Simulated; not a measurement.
CrNi: single-point calculation (part 1 of 3)

The run: single-point calculation of CrNi (R-3m, 2 atoms in the cell). Method and program: DFT, r2SCAN, PAW with the program's default frozen-core files, scalar-relativistic, spin-polarised.

The structure derives from a Materials Project entry. Its volume is 0.90 times that of the source entry. It belongs to a series of runs on one base structure; here: volume scaled by 0.9, PAW files.

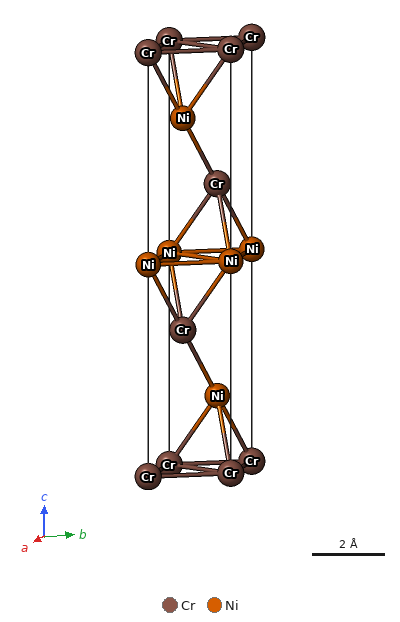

Fig. 1: The structure as given in the input (ball-and-stick view of the cell 3 times as large as that of the calculation, set on its symmetry axes, seen slightly off an axis). Near neighbours in the crystal (not all of them lie inside the picture): Cr has 6 Cr at 2.40 Å and 6 Ni at 2.44 Å; Ni has 6 Cr at 2.44 Å and 6 Ni at 2.40 Å.

Key numbers

| quantity | value |
| --- | --- |
| outcome | converged |
| space group (tolerance 0.01 Å) | R-3m (166) |
| electrons treated | 32 |
| free energy | −9227.2082 eV |
| Fermi energy | 21.418 eV |
| net moment of the cell | 0.36 μB |
| integrated absolute moment | 0.38 μB |
| pressure | 25.19 GPa |
| largest force (length of the vector) | under 0.001 eV/Å |
| hardware | 1 thread of Intel Xeon (Emerald Rapids), 16 GiB of memory available, shared host |
| wall time | 81 s |
| peak memory | 0.65 GiB |

Warnings of the run: no lower state was ruled out. The cell is under a pressure of 25 GPa at this level, so it is not at its volume of zero pressure.

Input
```yaml
crystal:
  lattice:
    - [1.2015445822, 0.693712088, 4.0046595663]
    - [-1.2015445822, 0.693712088, 4.0046595663]
    - [0.0, -1.387424176, 4.0046595663]
  atoms:
    - { symbol: Cr, position: [0.0, 0.0, 0.0], spin: 3.0 }
    - { symbol: Ni, position: [0.5, 0.5, 0.5], spin: 1.5 }
magnetization:
  spin_polarized: true
kpoints:
  mp_grid: { grid: [15, 15, 15] }
scf:
  occupations: { method: fermi_dirac, width: 0.05 }
  lower_state_search: "off"
hamiltonian:
  xc: r2scan
  pseudopotentials: { kind: paw }
output:
  forces: true
  stress: true
  eigenvalues: true
  populations: true
  write_density: true
  write_potential: true
  elf: true
  volumetric_format: npy
```

Launch command:
```bash
dft run input.yaml --threads 1 --pin off --max-ram 3072MiB --backend cpu --events-out ev --progress --plain --runs-dir out
```

What the program printed
```
basis.fft_grid_basis auto: the FFT boxes are laid along the combinations [[1, -1, 0], [0, 1, 0], [0, -1, 1]] of the cell's own vectors, 2.403, 4.238 and 2.403 Å long. The dense box has 18×32×18 points. Along the cell's own vectors, as sized, it would have 32×32×32, 3.16 times as many. Of the 12 symmetry operations that the crystal satisfies within crystal.symmetry.tolerance (time reversal apart; of a slab, those that keep its plane) the dense box along the cell's own vectors carries 12, and the one as laid loses 8 of those. basis.fft_grid_basis: typed keeps the cell's own vectors: state it where this run's energies or levels are differenced outside the engine with another run's, or held beside a run that keeps those vectors. Those combinations have planes normal to reciprocal vector 3, as the cell's own vectors have. Each planar average written beside output.write_density, output.write_potential has a row for each plane of the box: 18. The volumetric files lie along those combinations, not along the cell's own vectors: a cube or XSF file states them, and fields.json those of NumPy files.
Engine: dft, x86_64-unknown-linux-gnu
Pseudopotentials: kind: paw
Pseudopotential: Cr, paw, valence charge 14, recommended cutoff 500 eV (meta_gga), Cr.paw
Pseudopotential: Ni, paw, valence charge 18, recommended cutoff 500 eV (meta_gga), Ni.paw
Functional definition: r2SCAN
  parameter k0 = 0.174
  parameter k1 = 0.065
  parameter a1 = 4.9479
  exchange = r2scan_x(k0 = k0, k1 = k1, a1 = a1)
  correlation = r2scan_c
Crystal: 2 atoms, lattice volume = 20.028 Å³
Basis set: ecut = 500 eV, 501 PW (Γ), FFT grids on a1−a2, a2, −a2+a3, exchange–correlation on 72×128×72 points (64 copies of the dense FFT grid, shifted against one another)
Bands: 23, of which v1, the nominal top of the filled ones, is band 16 counted from 1 (15 counted from 0)
Symmetry: 12 space group operations
Space group: R-3m (ITA 166), of the structure as read, at distance tolerance 2.7e-5 Å
Magnetic group: BNS 166.97 (UNI 1327), of the structure as read, at distance tolerance 2.7e-5 Å
k-points: 344 of 3375
Non-local potential: Cr, projectors of the file, l = 0: 3, l = 1: 2, l = 2: 3, l = 3: 1
Non-local potential: Ni, projectors of the file, l = 0: 3, l = 1: 2, l = 2: 3, l = 3: 1
PAW form: soft (Blöchl's): semilocal exchange-correlation on the pseudo side does not see the compensation charge
PAW frozen core: Cr, regenerated for the run's functional (the file was generated under x = pbe(κ = 0.804, μ = 0.2195149727645171), c = pbe(β = 0.06672455060314922))
PAW frozen core: Ni, regenerated for the run's functional (the file was generated under x = pbe(κ = 0.804, μ = 0.2195149727645171), c = pbe(β = 0.06672455060314922))
PAW one-centre angular grid: Cr, 590 points (default); XC on 160 Gauss nodes
PAW one-centre angular grid: Ni, 590 points (default); XC on 160 Gauss nodes
Initial density: superposition of atomic densities (chi_scale 0.1, normalization cell)
Starting moments: Σ|m| = 4.5 μB on 2 of 2 sites
Initial wavefunctions: pseudopotential atomic-orbital guess
Functional: x = r2scan, c = r2scan; τ floored in thin density (d = 2e-4 eV/Å³)
```
